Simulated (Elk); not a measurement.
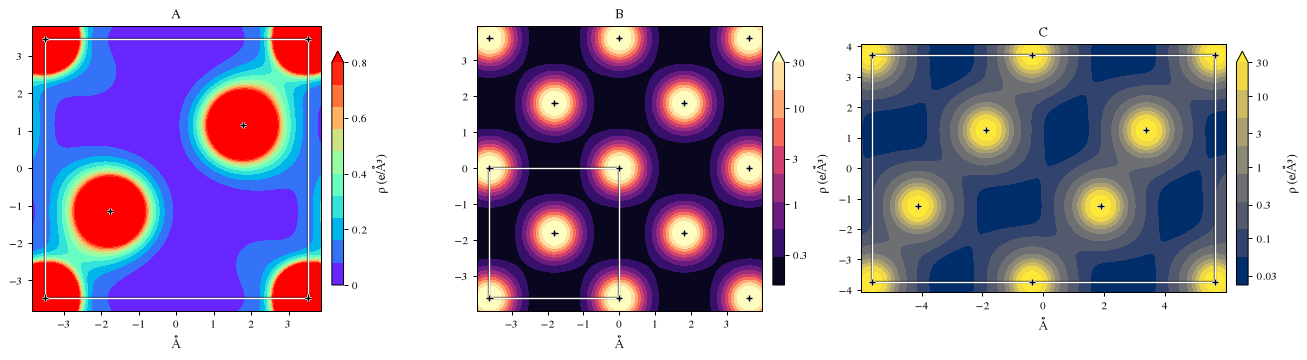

The electron density of 3 systems, each on a plane through atoms (crosses mark nuclei in the plane).

Level of theory: Kohn-Sham DFT of a periodic cell, PBE, APW+lo (Elk 11.2.3 (patched build)).

System 1: Sb, the (110) plane of the conventional cell. Space group R-3m.

```yaml
crystal:
  lattice:
    - [4.30840, 0.00000, 0.00000]
    - [-2.15420, 3.73118, 0.00000]
    - [0.00000, 0.00000, 11.27400]
  atoms:
    - { symbol: Sb, position: [0.66667, 0.33333, 0.09984] }
    - { symbol: Sb, position: [0.33333, 0.66667, 0.43318] }
    - { symbol: Sb, position: [0.00000, 0.00000, 0.76651] }
    - { symbol: Sb, position: [0.00000, 0.00000, 0.23349] }
    - { symbol: Sb, position: [0.66667, 0.33333, 0.56682] }
    - { symbol: Sb, position: [0.33333, 0.66667, 0.90016] }
```

System 2: Cu, the (010) plane of the conventional cell. Space group Fm-3m.

```xyz
4
Lattice="3.6150 0.0000 0.0000 0.0000 3.6150 0.0000 0.0000 0.0000 3.6150" Properties=species:S:1:pos:R:3 pbc="T T T"
Cu    0.0000    0.0000    0.0000
Cu    1.8075    1.8075    0.0000
Cu    1.8075    0.0000    1.8075
Cu    0.0000    1.8075    1.8075
```

System 3: HfTe2, the (110) plane of the conventional cell. Space group P-3m1; a structure from a database of computed crystals, not necessarily the ambient phase.

```xyz
3
Lattice="3.9924 0.0000 0.0000 -1.9962 3.4575 0.0000 0.0000 0.0000 7.0324" Properties=species:S:1:pos:R:3 pbc="T T T"
Hf    0.0000    0.0000    0.0000
Te    1.9962    1.1525    5.2933
Te    0.0000    2.3050    1.7391
```

> Match each panel to its system.

Panel A is system 3, HfTe2: the plane holds Hf and Te. Hf–Te (2.89 Å): the density is about 0.36 e/Å³ at the midpoint. Panel B is system 2, Cu: the plane holds Cu. Cu–Cu (2.56 Å): ρ is about 0.27 e/Å³ halfway. Panel C is system 1, Sb: the plane holds Sb. Sb–Sb (2.91 Å): ρ at the midpoint is about 0.35 e/Å³.

Time and hardware: 3 timed runs behind this (PBE single point) took 17 to 75 s of wall time each, on 2 to 4 threads of various AMD EPYC, Arm Neoverse and Intel Xeon processors. Launch command of the longest: `OMP_NUM_THREADS=2 elk`. The hosts were shared with other jobs, which can slow a run.
